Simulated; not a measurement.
## Mo₁₆H: single-point calculation (part 2 of 2)

The same run, continued: Mo₁₆H (slab, 17 atoms in the cell); DFT PBE, scalar-relativistic, plane waves, PAW, PAW set soft_1, spin-polarised; cutoff 420 eV, 4×4×1 k-mesh, Gaussian smearing of 0.1 eV, collinear spins. The structure derives from an entry of the Crystallography Open Database.

Geometry of the input (Å; fractional positions):
```
6.3209  0.0000  0.0000
0.0000  6.3209  0.0000
0.0000  0.0000  21.5884
Mo 0.2500  0.2500  0.1853
Mo 0.2500  0.7500  0.1853
Mo 0.7500  0.2500  0.1853
Mo 0.7500  0.7500  0.1853
Mo 0.0000  0.0000  0.2585
Mo 0.0000  0.5000  0.2585
Mo 0.5000  0.0000  0.2585
Mo 0.5000  0.5000  0.2585
Mo 0.2500  0.2500  0.3340
Mo 0.2500  0.7500  0.3340
Mo 0.7500  0.2500  0.3340
Mo 0.7500  0.7500  0.3340
Mo 0.0000  0.0000  0.3978
Mo 0.0000  0.5000  0.3978
Mo 0.5000  0.0000  0.3978
Mo 0.5000  0.5000  0.3978
H  0.1250  0.1250  0.4451
```

### Output, continued
```
--- Forces (eV/Å), atoms counted from 1 ---
  atom   1  Mo     0.00374935     0.00374935     1.83166331
  atom   2  Mo    -0.02567479    -0.00075099     1.71437831
  atom   3  Mo    -0.00075099    -0.02567479     1.71437831
  atom   4  Mo    -0.03640646    -0.03640646     1.76122622
  atom   5  Mo     0.04720667     0.04720667    -1.81120666
  atom   6  Mo     0.02101050     0.00718891    -1.76253948
  atom   7  Mo     0.00718891     0.02101050    -1.76253948
  atom   8  Mo     0.12041373     0.12041373    -1.75052408
  atom   9  Mo     0.22736328     0.22736328    -0.28643919
  atom  10  Mo     0.10651526    -0.01091374     0.01437666
  atom  11  Mo    -0.01091374     0.10651526     0.01437666
  atom  12  Mo    -0.76984612    -0.76984612    -0.26224620
  atom  13  Mo    -2.05590033    -2.05590033    -2.20330047
  atom  14  Mo    -0.09771856    -0.09020733    -0.04146299
  atom  15  Mo    -0.09020733    -0.09771856    -0.04146299
  atom  16  Mo     0.08855958     0.08855958    -0.09570210
  atom  17  H      2.46541360     2.46541360     2.96701037
  max |Σ_I F_I| component: 1.38e-5 eV/Å
--- Band table (eV; the first three rows and the last of 14) ---
  k-point 0 ↑: bands = ["-57.5792", "-57.4312", "-57.4234", "-57.4171", "-57.3999", "-57.3929", "-57.3832", "-57.3734", "-57.1915", "-57.1664", "-57.1601", "-57.1463", "-57.1369", "-57.1306", "-57.0845", "-56.9515", "-32.1762", "-32.1664", "-32.1570", "-32.1503", "-32.1118", "-32.0841", "-31.8055", "-31.7740", "-31.7652", "-31.7254", "-31.7195", "-31.6995", "-31.6644", "-31.6464", "-31.6254", "-31.6240", "-31.5251", "-31.5009", "-31.4360", "-31.4300", "-31.4039", "-31.3900", "-31.3811", "-31.3785", "-31.3244", "-31.3063", "-31.2592", "-31.1683", "-31.1479", "-31.1268", "-31.1261", "-31.0912", "-31.0896", "-31.0822", "-31.0784", "-31.0670", "-31.0424", "-30.9965", "-30.9836", "-30.9795", "-30.9363", "-30.9227", "-30.8844", "-30.8596", "-30.8509", "-30.8455", "-30.8088", "-30.7543", "-2.7864", "-1.7247", "-1.3634", "-1.1799", "-1.1083", "-1.0408", "-1.0194", "-0.9516", "-0.7459", "-0.6722", "-0.2596", "0.2082", "0.3281", "0.3561", "0.4633", "0.4706", "0.5144", "0.5542", "0.6146", "0.7740", "0.7959", "0.9140", "0.9295", "1.0683", "1.1467", "1.2384", "1.2940", "1.4041", "1.4247", "1.4660", "1.8690", "2.3908", "2.4437", "2.4532", "2.4763", "2.5185", "2.5631", "2.6396", "2.7078", "2.7432", "2.7479", "3.0592", "3.0725", "3.1524", "3.1578", "3.1633", "3.2497", "3.4198", "3.8442", "3.8983", "3.9812", "4.2104", "4.3434", "4.3871", "4.4355", "4.5325", "4.6670", "4.6877", "4.8050", "4.9168", "4.9915", "5.0571", "5.0612", "5.0748", "5.4724", "5.5470", "5.5881", "5.6307", "5.7257", "5.7408", "5.8182", "5.9044"]
  k-point 1 ↑: bands = ["-57.5637", "-57.4655", "-57.4218", "-57.4134", "-57.3979", "-57.3933", "-57.3767", "-57.3730", "-57.1891", "-57.1633", "-57.1617", "-57.1488", "-57.1322", "-57.1259", "-57.0899", "-56.9524", "-32.1443", "-32.1367", "-32.1185", "-32.1115", "-32.0713", "-32.0429", "-31.8822", "-31.8253", "-31.8002", "-31.7713", "-31.7526", "-31.7328", "-31.6751", "-31.6504", "-31.6097", "-31.5967", "-31.5223", "-31.5106", "-31.4793", "-31.4458", "-31.4178", "-31.3988", "-31.3820", "-31.3492", "-31.3258", "-31.2724", "-31.2012", "-31.1842", "-31.1644", "-31.1513", "-31.1004", "-31.0935", "-31.0787", "-31.0743", "-31.0633", "-31.0512", "-31.0494", "-31.0134", "-30.9905", "-30.9521", "-30.9288", "-30.8960", "-30.8895", "-30.8695", "-30.8556", "-30.8496", "-30.8314", "-30.7671", "-2.5024", "-1.6433", "-1.1927", "-1.1526", "-0.8921", "-0.8334", "-0.7661", "-0.7344", "-0.6045", "-0.5024", "-0.2635", "0.0583", "0.1885", "0.2565", "0.3880", "0.4514", "0.4790", "0.5723", "0.6880", "0.8234", "0.8575", "0.8897", "0.9295", "0.9819", "1.0287", "1.0982", "1.1695", "1.3443", "1.4986", "1.6963", "1.9432", "2.0692", "2.1539", "2.2292", "2.2683", "2.3957", "2.6768", "2.7571", "2.8242", "2.8884", "2.9206", "2.9560", "2.9848", "3.1295", "3.2016", "3.3251", "3.4243", "3.4838", "3.5970", "3.6549", "3.7405", "3.7804", "4.0305", "4.2299", "4.2710", "4.3488", "4.5196", "4.6816", "4.7784", "4.8393", "4.8799", "4.9586", "5.0341", "5.0799", "5.1026", "5.1263", "5.1989", "5.3464", "5.3951", "5.4288", "5.4958", "5.5292"]
  k-point 2 ↑: bands = ["-57.5288", "-57.5125", "-57.4191", "-57.4108", "-57.4003", "-57.3873", "-57.3785", "-57.3726", "-57.1864", "-57.1637", "-57.1559", "-57.1551", "-57.1311", "-57.1125", "-57.1006", "-56.9534", "-32.1154", "-32.1096", "-32.0240", "-32.0149", "-31.9993", "-31.9912", "-31.9482", "-31.9333", "-31.9103", "-31.8931", "-31.7580", "-31.7530", "-31.6471", "-31.6364", "-31.6019", "-31.5891", "-31.5827", "-31.5770", "-31.4001", "-31.3968", "-31.3955", "-31.3902", "-31.3854", "-31.3737", "-31.2842", "-31.2839", "-31.2820", "-31.2464", "-31.1587", "-31.1428", "-31.0953", "-31.0928", "-31.0632", "-31.0544", "-31.0242", "-31.0161", "-31.0122", "-31.0057", "-30.9737", "-30.9523", "-30.9294", "-30.9221", "-30.9136", "-30.8850", "-30.8590", "-30.8458", "-30.8435", "-30.7764", "-1.9780", "-1.6408", "-1.4034", "-0.8550", "-0.8411", "-0.3874", "-0.3292", "-0.3137", "-0.2063", "-0.1955", "-0.1046", "-0.0633", "-0.0267", "0.0049", "0.0533", "0.1423", "0.1721", "0.2238", "0.3326", "0.6218", "0.8122", "0.8186", "1.0043", "1.3180", "1.3660", "1.5311", "1.5415", "1.6121", "1.6177", "1.6223", "1.6285", "1.6561", "1.8286", "2.2885", "2.4851", "2.5350", "2.5811", "2.6078", "2.6549", "2.7703", "2.8438", "2.9277", "2.9716", "3.0260", "3.0495", "3.0921", "3.1868", "3.1987", "3.2749", "3.2774", "3.5660", "4.0650", "4.1070", "4.1143", "4.2231", "4.2309", "4.3308", "4.3587", "4.4842", "4.6672", "4.8343", "4.8822", "4.8893", "4.9546", "4.9584", "5.0165", "5.1513", "5.2053", "5.2525", "5.2791", "5.3147", "5.3613"]
  k-point 6 ↓: bands = ["-57.4983", "-57.4798", "-57.4683", "-57.4627", "-57.3948", "-57.3801", "-57.3691", "-57.3623", "-57.1859", "-57.1632", "-57.1553", "-57.1553", "-57.1182", "-57.1122", "-57.1095", "-56.9535", "-31.9916", "-31.9819", "-31.9642", "-31.9608", "-31.9537", "-31.9376", "-31.9363", "-31.9221", "-31.9093", "-31.8829", "-31.8745", "-31.8691", "-31.6689", "-31.6642", "-31.6526", "-31.6501", "-31.5879", "-31.5872", "-31.5749", "-31.5623", "-31.4007", "-31.3919", "-31.3779", "-31.3759", "-31.2286", "-31.2231", "-31.2114", "-31.2076", "-31.1295", "-31.1112", "-31.1074", "-31.0752", "-31.0657", "-31.0567", "-31.0491", "-31.0401", "-31.0189", "-31.0146", "-31.0069", "-31.0050", "-30.9220", "-30.9141", "-30.8906", "-30.8791", "-30.8476", "-30.8321", "-30.8293", "-30.7601", "-1.7223", "-0.7755", "-0.7680", "-0.7588", "-0.5811", "0.1417", "0.1688", "0.1723", "0.2148", "0.2847", "0.2851", "0.2905", "0.3067", "0.3845", "0.3895", "0.3962", "0.3984", "0.4571", "0.4596", "0.4770", "0.7287", "0.9096", "0.9109", "0.9203", "0.9261", "1.0784", "1.0881", "1.0969", "1.1007", "1.2854", "1.3063", "1.3091", "1.6862", "1.8035", "1.8104", "1.8186", "1.8893", "2.0633", "2.0828", "2.0872", "2.3154", "2.8148", "2.8169", "2.8177", "2.8966", "3.1083", "3.1502", "3.1862", "3.2651", "3.2837", "3.2923", "3.2966", "3.5739", "3.9089", "3.9215", "3.9360", "4.2600", "4.3759", "4.3960", "4.4030", "4.6471", "4.6812", "4.6884", "4.6944", "5.2215", "5.2960", "5.3014", "5.3044", "5.3067", "5.4243", "5.4329", "5.4420"]
--- Löwdin populations: 17 sites ---
  site symbol       q [e]    m [muB]
     0     Mo     14.0034     0.0001
     1     Mo     14.0142     0.0001
     2     Mo     14.0142     0.0001
     3     Mo     13.9984     0.0000
     4     Mo     13.8486    -0.0000
     5     Mo     13.8317    -0.0000
     6     Mo     13.8317    -0.0000
     7     Mo     13.8245    -0.0000
     8     Mo     13.8393     0.0000
     9     Mo     13.8781     0.0000
    10     Mo     13.8781     0.0000
    11     Mo     13.9014     0.0000
    12     Mo     14.0077    -0.0000
    13     Mo     13.9613    -0.0000
    14     Mo     13.9613    -0.0000
    15     Mo     13.9874    -0.0000
    16      H      1.1182     0.0000
  spilling = 0.004891 (of n_electrons = 225.000000)
```

### File populations.tsv
```
# site	symbol	l	j	q_up	q_dn
# orbitals = lowdin
# n_electrons = 225.000000
# spilling = 0.004891
0	Mo	0_4S	-	0.980837	0.980837
0	Mo	0_5S	-	0.396519	0.396514
0	Mo	1_4P	-	2.990305	2.990305
0	Mo	2_4D	-	2.634082	2.634021
1	Mo	0_4S	-	0.980848	0.980848
1	Mo	0_5S	-	0.400643	0.400639
1	Mo	1_4P	-	2.990293	2.990293
1	Mo	2_4D	-	2.635350	2.635302
2	Mo	0_4S	-	0.980848	0.980848
2	Mo	0_5S	-	0.400643	0.400639
2	Mo	1_4P	-	2.990293	2.990293
2	Mo	2_4D	-	2.635350	2.635302
3	Mo	0_4S	-	0.980802	0.980802
3	Mo	0_5S	-	0.398282	0.398280
3	Mo	1_4P	-	2.990289	2.990289
3	Mo	2_4D	-	2.629854	2.629824
4	Mo	0_4S	-	0.967061	0.967060
4	Mo	0_5S	-	0.374889	0.374890
4	Mo	1_4P	-	2.993303	2.993303
4	Mo	2_4D	-	2.589031	2.589047
5	Mo	0_4S	-	0.967166	0.967166
5	Mo	0_5S	-	0.373143	0.373144
5	Mo	1_4P	-	2.993534	2.993533
5	Mo	2_4D	-	2.581978	2.581994
6	Mo	0_4S	-	0.967166	0.967166
6	Mo	0_5S	-	0.373143	0.373144
6	Mo	1_4P	-	2.993534	2.993533
6	Mo	2_4D	-	2.581978	2.581994
7	Mo	0_4S	-	0.967202	0.967202
7	Mo	0_5S	-	0.372731	0.372732
7	Mo	1_4P	-	2.993681	2.993681
7	Mo	2_4D	-	2.578631	2.578647
8	Mo	0_4S	-	0.963800	0.963800
8	Mo	0_5S	-	0.369299	0.369299
8	Mo	1_4P	-	2.991209	2.991209
8	Mo	2_4D	-	2.595349	2.595340
9	Mo	0_4S	-	0.963783	0.963783
9	Mo	0_5S	-	0.377937	0.377936
9	Mo	1_4P	-	2.991256	2.991256
9	Mo	2_4D	-	2.606060	2.606050
10	Mo	0_4S	-	0.963783	0.963783
10	Mo	0_5S	-	0.377937	0.377936
10	Mo	1_4P	-	2.991256	2.991256
10	Mo	2_4D	-	2.606060	2.606050
11	Mo	0_4S	-	0.963132	0.963132
11	Mo	0_5S	-	0.377301	0.377300
11	Mo	1_4P	-	2.990037	2.990037
11	Mo	2_4D	-	2.620254	2.620243
12	Mo	0_4S	-	0.965701	0.965701
12	Mo	0_5S	-	0.362207	0.362209
12	Mo	1_4P	-	2.983975	2.983975
12	Mo	2_4D	-	2.691953	2.691974
13	Mo	0_4S	-	0.976877	0.976877
13	Mo	0_5S	-	0.372174	0.372175
13	Mo	1_4P	-	2.988343	2.988343
13	Mo	2_4D	-	2.643231	2.643252
14	Mo	0_4S	-	0.976877	0.976877
14	Mo	0_5S	-	0.372174	0.372175
14	Mo	1_4P	-	2.988343	2.988343
14	Mo	2_4D	-	2.643231	2.643252
15	Mo	0_4S	-	0.976857	0.976857
15	Mo	0_5S	-	0.383235	0.383236
15	Mo	1_4P	-	2.987950	2.987950
15	Mo	2_4D	-	2.645671	2.645691
16	H	0_1S	-	0.559116	0.559115
```

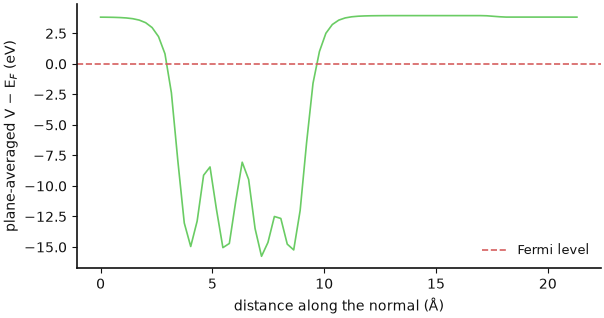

Plane average of the electrostatic potential energy of an electron across the cell, from the Fermi level. The vacuum level lies 3.95 eV above the Fermi level on the upper side and 3.83 eV on the lower.

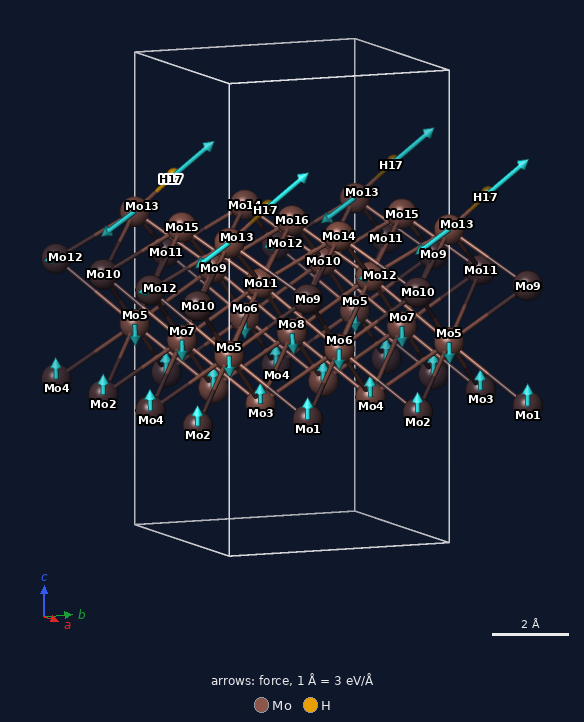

Forces on the atoms as teal arrows (ball-and-stick view of the cell of the calculation, with the vacuum cut short, seen slightly off an axis; neighbours outside the cell are drawn fainter; atoms are numbered from 1 in the order of the input); the smallest are left out. The largest act on H17 (4.58 eV/Å); Mo13 (3.65 eV/Å); Mo1 (1.83 eV/Å); Mo5 (1.81 eV/Å), among others. The geometry is not a stationary point of this energy.

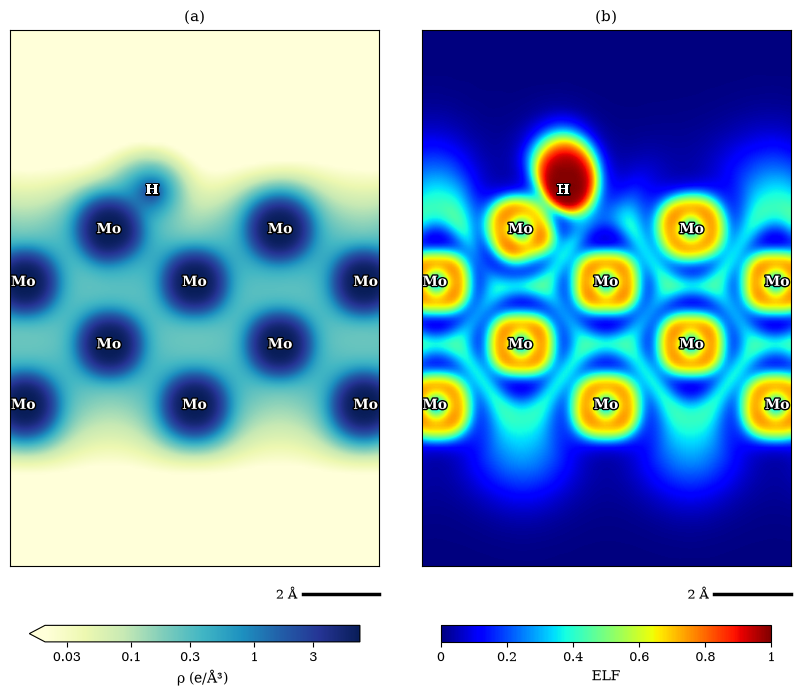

(a) valence charge density (pseudo); (b) ELF on the (11̄0) plane of the calculation cell, a cut from vacuum to vacuum. The section cuts through Mo and H sites. Mo–H (1.51 Å): ρ at the midpoint is about 2.3 e/Å³, with its minimum of 1.2 e/Å³ about 1.1 Å from Mo; the ELF climbs to about 1 towards the hydrogen, as it does in any bond to H. Mo–Mo (2.63 Å): ρ is about 0.47 e/Å³ halfway; the ELF is about 0.35 at the midpoint; no localised pair between them. Mo–Mo (2.74 Å): ρ is about 0.39 e/Å³ halfway; the ELF is about 0.35 at the midpoint (no localised pair between them). The density dies away to nearly zero in the vacuum. The strong features right at Mo lie inside the PAW spheres (semicore, d or f shells) and say nothing about bonding. In a PAW calculation such maps are meaningful between the atoms, not at the nuclei.

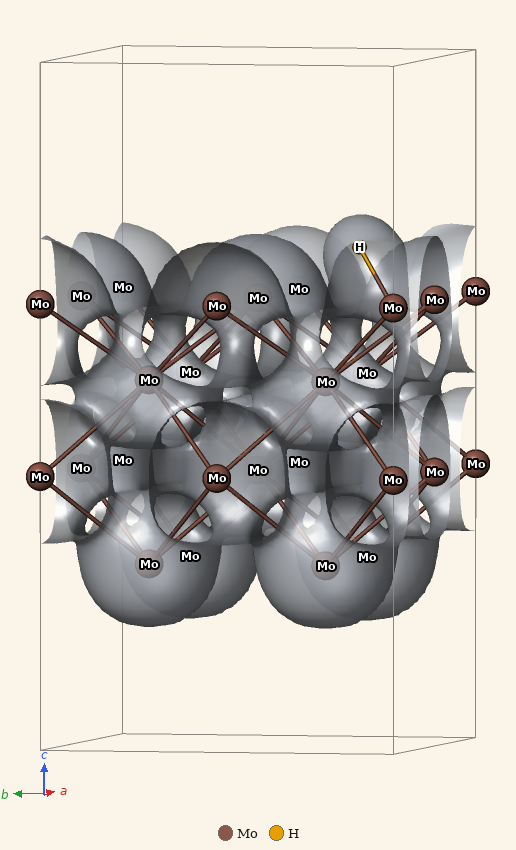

Isosurface of the valence electron density at 0.3 e/Å³ (grey), seen at an oblique angle. Sticks mark near contacts. At this value the density is joined into sheets; it holds about 90 % of the electrons treated as valence (semicore included). On the grid the lowest density along these lines, outside the cores, is 1.2 e/Å³ (Mo–H, 1.51 Å), 0.47 e/Å³ (Mo–Mo, 2.63 Å) and 0.39 e/Å³ (Mo–Mo, 2.74 Å).

### Key numbers

- outcome: converged
- electrons treated: 225
- free energy: −79295.5718 eV
- work function, top face: 3.95 eV
- work function, bottom face: 3.83 eV
- Fermi energy: 3.371 eV
- gap on the k-point mesh: none (metallic)
- net moment of the cell: 0.00 μB
- integrated absolute moment: 0.00 μB
- work function (upper face): 3.95 eV
- largest force (length of the vector): 4.578 eV/Å
- hardware: 8 threads of Arm Neoverse N1, 98 GiB of memory available, shared host
- wall time: 2 min (CPU time 15 min)
- peak memory: 4.4 GiB

### Notes

Warnings of the run: starting moments were lost or changed; the exchange-correlation potential is rough where the density is thin.
